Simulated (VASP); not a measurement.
## Run report: In2Au, geometry relaxation (part 2 of 2)

Continued. System: In2Au (3 atoms in the cell). Method: Kohn-Sham DFT of a periodic cell, PBE, VASP PAW PBE potentials, recommended, release 54, no spin polarisation (VASP 6.6.1); cutoff 600 eV, 7×7×7 k-mesh, fermi-dirac of 0.05 eV. The structure derives from an entry of the Crystallography Open Database.

Geometry of the input (Å; fractional positions):
```
0.0000  3.2510  3.2510
3.2510  0.0000  3.2510
3.2510  3.2510  0.0000
Au 0.0000  0.0000  0.0000
In 0.7500  0.7500  0.7500
In 0.2500  0.2500  0.2500
```

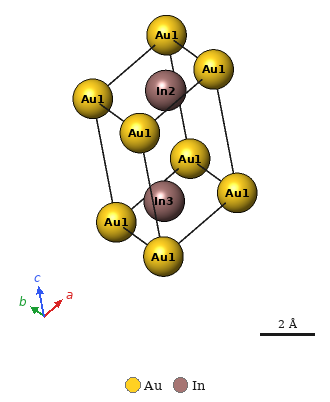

**Figure 1.** The geometry at step 1 of the log (spheres-only view of the cell of the calculation, seen at an oblique angle; atoms are numbered from 1 in the order of the input).

## Parts of OUTCAR, continued
```
 number of electron      36.9999997 magnetization

 Free energy of the ion-electron system (eV)
  ---------------------------------------------------
  ext. energy  EPLUGINS =         0.00000000
  ---------------------------------------------------
  free energy    TOTEN  =        -8.96536856 eV

  energy without entropy =       -8.95120918  energy(sigma->0) =       -8.95828887

------------------------ aborting loop because EDIFF is reached ----------------------------------------

  FORCE on cell =-STRESS in cart. coord.  units (eV):
  Direction    XX          YY          ZZ          XY          YZ          ZX
  --------------------------------------------------------------------------------------
  -------------------------------------------------------------------------------------
  Total        2.5920307      2.5920307      2.5920307     -0.0000000     -0.0000000     -0.0000000
  in kB       60.4323961     60.4323961     60.4323961     -0.0000000     -0.0000000     -0.0000000
  external PRESSURE =      60.4323961 kB  Pullay stress =       0.0000000 kB

 VOLUME and BASIS-vectors are now :
 -----------------------------------------------------------------------------
  energy-cutoff  :      600.00
  volume of cell :       68.72
      direct lattice vectors                 reciprocal lattice vectors
     0.000000000  3.251000000  3.251000000    -0.153798831  0.153798831  0.153798831
     3.251000000  0.000000000  3.251000000     0.153798831 -0.153798831  0.153798831
     3.251000000  3.251000000  0.000000000     0.153798831  0.153798831 -0.153798831

 POSITION                                       TOTAL-FORCE (eV/Angst)
 -----------------------------------------------------------------------------------
      0.00000      0.00000      0.00000        -0.000000     -0.000000     -0.000000
      4.87650      4.87650      4.87650         0.000000      0.000000      0.000000
      1.62550      1.62550      1.62550        -0.000000     -0.000000     -0.000000
 -----------------------------------------------------------------------------------
    total drift:                               -0.000000     -0.000000      0.000000

  FREE ENERGIE OF THE ION-ELECTRON SYSTEM (eV)
  ---------------------------------------------------
  free  energy   TOTEN  =        -8.9653685642 eV

  energy  without entropy=       -8.9512091793  energy(sigma->0) =       -8.95828887

--------------------------------------- Ionic step        2  -------------------------------------------

 number of electron      37.0000004 magnetization

------------------------ aborting loop because EDIFF is reached ----------------------------------------

  FORCE on cell =-STRESS in cart. coord.  units (eV):
  Direction    XX          YY          ZZ          XY          YZ          ZX
  --------------------------------------------------------------------------------------
  -------------------------------------------------------------------------------------
  Total       -0.7454343     -0.7454343     -0.7454343     -0.0000000      0.0000000      0.0000000
  in kB      -15.3756472    -15.3756472    -15.3756472     -0.0000000      0.0000000      0.0000000
  external PRESSURE =     -15.3756472 kB  Pullay stress =       0.0000000 kB

 VOLUME and BASIS-vectors are now :
 -----------------------------------------------------------------------------
  energy-cutoff  :      600.00
  volume of cell :       77.68
      direct lattice vectors                 reciprocal lattice vectors
    -0.000000000  3.386508658  3.386508658    -0.147644684  0.147644684  0.147644684
     3.386508658 -0.000000000  3.386508658     0.147644684 -0.147644684  0.147644684
     3.386508658  3.386508658 -0.000000000     0.147644684  0.147644684 -0.147644684

 POSITION                                       TOTAL-FORCE (eV/Angst)
 -----------------------------------------------------------------------------------
      6.77302      6.77302      6.77302        -0.000000     -0.000000      0.000000
      5.07976      5.07976      5.07976        -0.000000     -0.000000     -0.000000
      1.69325      1.69325      1.69325         0.000000      0.000000      0.000000
 -----------------------------------------------------------------------------------
    total drift:                               -0.000000      0.000000      0.000000

  FREE ENERGIE OF THE ION-ELECTRON SYSTEM (eV)
  ---------------------------------------------------
  free  energy   TOTEN  =        -9.0718268309 eV

  energy  without entropy=       -9.0652280691  energy(sigma->0) =       -9.06852745

--------------------------------------- Ionic step        3  -------------------------------------------

 number of electron      37.0000006 magnetization

 Free energy of the ion-electron system (eV)
  ---------------------------------------------------
  ext. energy  EPLUGINS =         0.00000000
  ---------------------------------------------------
  free energy    TOTEN  =        -9.08311407 eV

  energy without entropy =       -9.07542291  energy(sigma->0) =       -9.07926849

 E-fermi :   7.0531     XC(G=0): -10.2748     alpha+bet :-12.1163

 val. band max:        6.9646953970   @ k =   0.4286   0.2857   0.1429
 cond. band min:       7.1591585905   @ k =   0.4286   0.1429   0.0000
 fundamental gap:      0.1944631935
 Fermi energy:         7.0531140605

 k-point     1 :       0.0000    0.0000    0.0000
  band No.  band energies     occupation
      1      -7.7028      2.00000
      2      -7.7028      2.00000
      3      -7.5832      2.00000
      4      -7.5832      2.00000
      5      -7.5832      2.00000
      6      -7.3700      2.00000
      7      -7.3700      2.00000
      8      -7.3700      2.00000
      9      -7.2177      2.00000
     10      -7.2177      2.00000
     11      -2.2815      2.00000
     12       1.8403      2.00000
     13       1.8403      2.00000
     14       1.8403      2.00000
     15       2.5711      2.00000
     16       2.5711      2.00000
     17       6.8780      1.94146
     18       9.8997      0.00000
     19       9.8997      0.00000
     20       9.8997      0.00000
     21      10.6139      0.00000
     22      10.6139      0.00000

 k-point     2 :       0.1429    0.0000    0.0000
  band No.  band energies     occupation
      1      -7.6794      2.00000
      2      -7.6794      2.00000
      3      -7.5811      2.00000
      4      -7.5719      2.00000
      5      -7.5719      2.00000
      6      -7.3795      2.00000
      7      -7.3795      2.00000
      8      -7.3755      2.00000
      9      -7.2431      2.00000
     10      -7.2431      2.00000
     11      -2.0567      2.00000
     12       1.6878      2.00000
     13       1.8949      2.00000
     14       1.8949      2.00000
     15       2.5524      2.00000
     16       2.5524      2.00000
     17       6.4333      1.99999
     18       8.2500      0.00000
     19       9.2129      0.00000
     20       9.2129      0.00000
     21      10.5082      0.00000
     22      11.0153      0.00000

 k-point     3 :       0.2857    0.0000    0.0000
  band No.  band energies     occupation
      1      -7.6140      2.00000
      2      -7.6140      2.00000
      3      -7.5649      2.00000
      4      -7.5406      2.00000
      5      -7.5406      2.00000
      6      -7.4069      2.00000
      7      -7.4069      2.00000
      8      -7.4004      2.00000
      9      -7.3128      2.00000
     10      -7.3128      2.00000
     11      -1.4134      2.00000
     12       1.3719      2.00000
     13       2.0034      2.00000
     14       2.0034      2.00000
     15       2.5343      2.00000
     16       2.5343      2.00000
     17       4.5391      2.00000
     18       8.0715      0.00000
     19       8.4465      0.00000
     20       8.4465      0.00000
     21      10.2280      0.00000
     22      10.7766      0.00000

 k-point     4 :       0.4286    0.0000    0.0000
  band No.  band energies     occupation
      1      -7.5281      2.00000
      2      -7.5204      2.00000
      3      -7.5204      2.00000
      4      -7.4961      2.00000
      5      -7.4961      2.00000
      6      -7.4485      2.00000
      7      -7.4485      2.00000
      8      -7.4453      2.00000
      9      -7.4096      2.00000
     10      -7.4096      2.00000
     11      -0.5708      2.00000
     12       1.0855      2.00000
     13       2.0608      2.00000
     14       2.0608      2.00000
     15       2.5614      2.00000
     16       2.5614      2.00000
     17       2.9238      2.00000
     18       7.9949      0.00000
     19       7.9949      0.00000
     20       8.2709      0.00000
     21       9.7503      0.00000
     22      10.4818      0.00000

 k-point     5 :       0.1429    0.1429    0.0000
  band No.  band energies     occupation
      1      -7.6962      2.00000
      2      -7.6502      2.00000
      3      -7.5949      2.00000
      4      -7.5624      2.00000
      5      -7.5624      2.00000
      6      -7.3864      2.00000
      7      -7.3864      2.00000
      8      -7.3665      2.00000
      9      -7.2809      2.00000
     10      -7.2189      2.00000
     11      -1.9793      2.00000
     12       1.6530      2.00000
     13       1.9126      2.00000
     14       1.9126      2.00000
     15       2.5134      2.00000
     16       2.5710      2.00000
     17       6.7021      1.99821
     18       8.1951      0.00000
     19       8.2102      0.00000
     20       8.2102      0.00000
     21      10.8963      0.00000
     22      11.0098      0.00000

 [... the levels of 14 k-points are left out ...]

 k-point    20 :      -0.2857    0.4286    0.1429
  band No.  band energies     occupation
      1      -7.5910      2.00000
      2      -7.5836      2.00000
      3      -7.5743      2.00000
      4      -7.5224      2.00000
      5      -7.4689      2.00000
      6      -7.4601      2.00000
      7      -7.4322      2.00000
      8      -7.3938      2.00000
      9      -7.3629      2.00000
     10      -7.3328      2.00000
     11       0.7835      2.00000
     12       1.0142      2.00000
     13       1.9841      2.00000
     14       2.2238      2.00000
     15       2.3855      2.00000
     16       2.6723      2.00000
     17       3.2125      2.00000
     18       3.6192      2.00000
     19       5.5206      2.00000
     20       9.2937      0.00000
     21      11.1438      0.00000
     22      11.8178      0.00000

------------------------ aborting loop because EDIFF is reached ----------------------------------------

  FORCE on cell =-STRESS in cart. coord.  units (eV):
  Direction    XX          YY          ZZ          XY          YZ          ZX
  --------------------------------------------------------------------------------------
  -------------------------------------------------------------------------------------
  Total        0.0053635      0.0053635      0.0053635      0.0000000     -0.0000000      0.0000000
  in kB        0.1139821      0.1139821      0.1139821      0.0000000     -0.0000000      0.0000000
  external PRESSURE =       0.1139821 kB  Pullay stress =       0.0000000 kB

 VOLUME and BASIS-vectors are now :
 -----------------------------------------------------------------------------
  energy-cutoff  :      600.00
  volume of cell :       75.39
      direct lattice vectors                 reciprocal lattice vectors
    -0.000000000  3.352978462  3.352978462    -0.149121149  0.149121149  0.149121149
     3.352978462 -0.000000000  3.352978462     0.149121149 -0.149121149  0.149121149
     3.352978462  3.352978462 -0.000000000     0.149121149  0.149121149 -0.149121149

 POSITION                                       TOTAL-FORCE (eV/Angst)
 -----------------------------------------------------------------------------------
      0.00000      0.00000      0.00000        -0.000000     -0.000000     -0.000000
      5.02947      5.02947      5.02947         0.000000      0.000000      0.000000
      1.67649      1.67649      1.67649        -0.000000     -0.000000     -0.000000
 -----------------------------------------------------------------------------------
    total drift:                               -0.000000     -0.000000      0.000000

  FREE ENERGIE OF THE ION-ELECTRON SYSTEM (eV)
  ---------------------------------------------------
  free  energy   TOTEN  =        -9.0831140714 eV

  energy  without entropy=       -9.0754229059  energy(sigma->0) =       -9.07926849

 reached required accuracy - stopping structural energy minimisation
```

## CONTCAR
```
In2Au
   1.00000000000000
    -0.0000000000000000    3.3529784623231178    3.3529784623231178
     3.3529784623231178   -0.0000000000000000    3.3529784623231178
     3.3529784623231178    3.3529784623231178   -0.0000000000000000
  Au              In
     1     2
Direct
     0.0000000000000000    0.0000000000000000    0.0000000000000000
     0.7500000000000000    0.7500000000000000    0.7500000000000000
     0.2500000000000000    0.2500000000000000    0.2500000000000000

  0.00000000E+00  0.00000000E+00  0.00000000E+00
  0.00000000E+00  0.00000000E+00  0.00000000E+00
  0.00000000E+00  0.00000000E+00  0.00000000E+00
```

## Trajectory as extended XYZ (Å, eV, eV/Å), 3 frames, from step=0 to step=2
```
3
Lattice="0.0000 3.2510 3.2510 3.2510 0.0000 3.2510 3.2510 3.2510 0.0000" Properties=species:S:1:pos:R:3:forces:R:3 step=0 energy=-8.96537
Au    0.0000    0.0000    0.0000    0.0000   0.0000   0.0000
In    4.8765    4.8765    4.8765    0.0000   0.0000   0.0000
In    1.6255    1.6255    1.6255    0.0000   0.0000   0.0000
3
Lattice="-0.0000 3.3865 3.3865 3.3865 -0.0000 3.3865 3.3865 3.3865 -0.0000" Properties=species:S:1:pos:R:3:forces:R:3 step=1 energy=-9.07183
Au    6.7730    6.7730    6.7730    0.0000   0.0000   0.0000
In    5.0798    5.0798    5.0798    0.0000   0.0000   0.0000
In    1.6933    1.6933    1.6933    0.0000   0.0000   0.0000
3
Lattice="-0.0000 3.3530 3.3530 3.3530 -0.0000 3.3530 3.3530 3.3530 -0.0000" Properties=species:S:1:pos:R:3:forces:R:3 step=2 energy=-9.08311
Au    0.0000    0.0000    0.0000    0.0000   0.0000   0.0000
In    5.0295    5.0295    5.0295    0.0000   0.0000   0.0000
In    1.6765    1.6765    1.6765    0.0000   0.0000   0.0000
```

## Key numbers

```csv
quantity,value
outcome,converged
space group (tolerance 0.01 Å),Fm-3m (225)
electrons treated,37
free energy,−9.0831 eV
Fermi energy,7.053 eV
gap on the k-point mesh,none (metallic)
pressure,0.01 GPa
final volume,75.39 Å³
largest force (length of the vector) at the end,under 0.001 eV/Å
final cell,"a = 4.742 Å, b = 4.742 Å, c = 4.742 Å, α = 60.00°, β = 60.00°, γ = 60.00°"
```

## Remarks

Spin–orbit coupling is left out, which matters for Au. The volume changed by more than 5 % on the plane waves of the start, so the result carries a basis error; a second relaxation from the end is advised.

Hardware used: one MPI rank of Intel Xeon Platinum 8259CL (Skylake/Cascade Lake).
